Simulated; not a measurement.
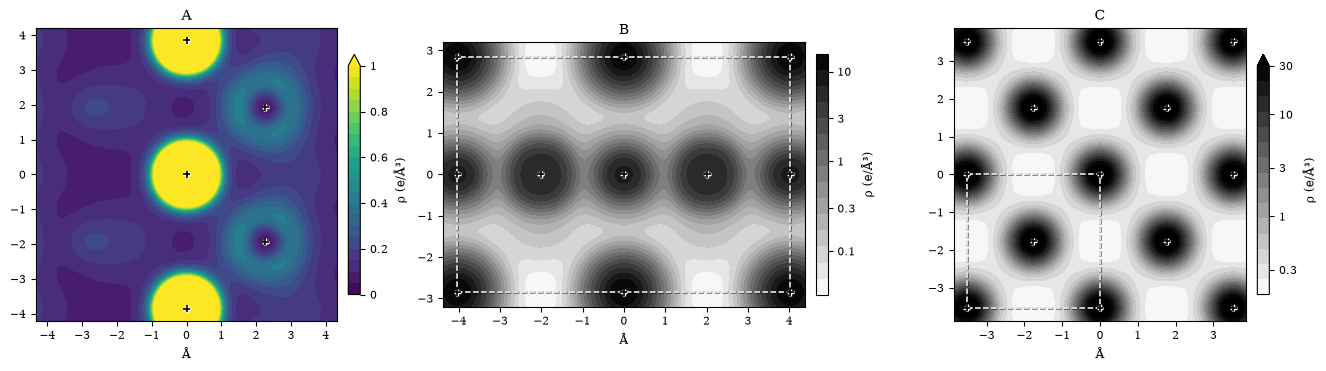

The valence charge density (pseudo) of 3 systems, each on a plane through atoms (crosses mark nuclei in the plane).

Computed with an electronic-structure code, DFT, PBE, PAW, plane waves, scalar-relativistic.

System 1: GdSi, the (001) plane of the calculation cell. Space group Pnma; the program warned that a starting moment wasn't kept; with non-collinear spins.

```xyz
8
Lattice="7.9730 0.0000 0.0000 0.0000 3.8580 0.0000 0.0000 0.0000 5.7530" Properties=species:S:1:pos:R:3 pbc="T T T"
Gd    1.4280    0.9645    2.2189
Gd    2.5585    2.8935    5.0954
Gd    5.4145    0.9645    0.6576
Gd    6.5450    2.8935    3.5341
Si    4.2823    0.9645    3.6066
Si    7.6772    2.8935    0.7301
Si    0.2958    0.9645    5.0229
Si    3.6907    2.8935    2.1464
```

System 2: Ni, the (010) plane of the conventional cell. Space group Fm-3m; computed pressure about −2 GPa in this cell; the program warned that a starting moment wasn't kept; with non-collinear spins.

```yaml
crystal:
  lattice:
    - [3.52590, 0.00000, 0.00000]
    - [0.00000, 3.52590, 0.00000]
    - [0.00000, 0.00000, 3.52590]
  atoms:
    - { symbol: Ni, position: [0.00000, 0.00000, 0.00000] }
    - { symbol: Ni, position: [0.00000, 0.50000, 0.50000] }
    - { symbol: Ni, position: [0.50000, 0.00000, 0.50000] }
    - { symbol: Ni, position: [0.50000, 0.50000, 0.00000] }
```

System 3: EuNbO$_{3}$, the (011̄) plane of the calculation cell. Space group Pm-3m; computed pressure about 4 GPa in this cell; no Hubbard U on the f states and no spin–orbit coupling; with non-collinear spins.

```
Eu Nb O
1.0
     8.05506    0.00000    0.00000
     0.00000    4.02753    0.00000
     0.00000    0.00000    4.02753
Eu Nb O
2 2 6
Direct
  0.25000 0.50000 0.50000
  0.75000 0.50000 0.50000
  0.00000 0.00000 0.00000
  0.50000 0.00000 0.00000
  0.25000 0.00000 0.00000
  0.75000 0.00000 0.00000
  0.00000 0.50000 0.00000
  0.50000 0.50000 0.00000
  0.00000 0.00000 0.50000
  0.50000 0.00000 0.50000
```

> Which map belongs to which system?

Panel A is system 1, GdSi: the plane holds Gd and Si. Gd–Si (2.97 Å): ρ at the midpoint is about 0.21 e/Å³. Panel B is system 3, EuNbO$_{3}$: the plane holds Eu, Nb and O. Nb–O (2.01 Å): ρ at the midpoint is about 0.79 e/Å³. Panel C is system 2, Ni: the plane holds Ni. Ni–Ni (2.49 Å): ρ is about 0.32 e/Å³ halfway.

Run times: 3 timed runs behind this (inputs of 4 to 10 atoms) needed 15 s to 9.1 min of wall time each, on 4 threads of Arm Neoverse V1 or Intel Xeon Platinum 8375C (Ice Lake). Launch command: `dft run input.yaml --threads 4 --pin off --max-ram 9216MiB --backend cpu --events-out ev --progress --plain --runs-dir out`. The hosts were shared with other jobs. The program was a development build.
